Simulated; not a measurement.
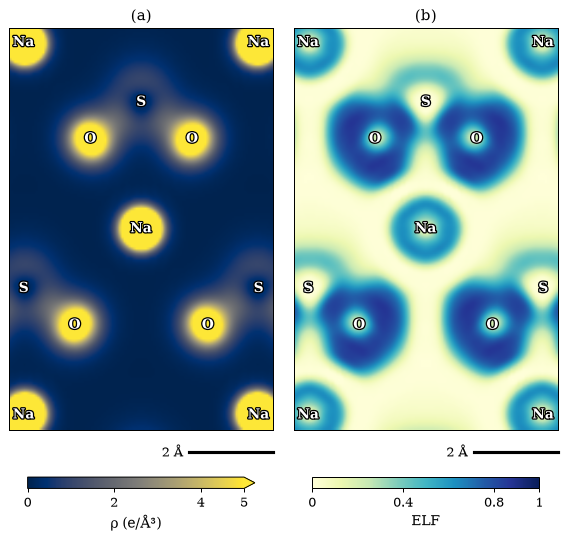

Figure. Na₂SO₄. (a) valence pseudo-density; (b) electron localisation function on the (001) plane of the conventional cell.

Space group Cmcm; a cell that goes back to a database of computed crystals (as listed there, or changed since), not necessarily the ambient phase; not relaxed (largest force 0.9 eV/Å); computed pressure about 7 GPa in this cell.

The calculation used DFT, PBE, plane-wave PAW, default files, scalar-relativistic.

Core electrons are frozen (PAW), and the valence fields are smoothed inside the atomic spheres.

> What does the map show?

The section cuts through Na, S and O sites. S–O (1.49 Å): ρ at the midpoint is about 2.2 e/Å³; the ELF peaks at about 0.85 between the atoms. Na–O (2.45 Å): ρ is about 0.14 e/Å³ halfway; the ELF is about 0.10 at the midpoint (an ionic contact with no shared pair). Between the atoms the lowest density in this plane is 0.02 e/Å³. The features right at Na lie inside the PAW spheres, where the map follows smoothed inner orbitals and isn't to be read closely.

> Does the calculation make it a metal, or give it a gap?

It is gapped, with a Kohn–Sham gap of 5.4 eV at the computed k-points, an upper bound to the gap of this method.

Run time: the run behind this (14 atoms in its input) took 12 s of wall time on one thread of Intel Xeon Platinum 8488C (Sapphire Rapids). The command was `dft run input.yaml --threads 1 --pin off --max-ram 2560MiB --backend cpu --events-out ev --progress --plain --runs-dir out`. The host was shared with other jobs. The program was a development build.
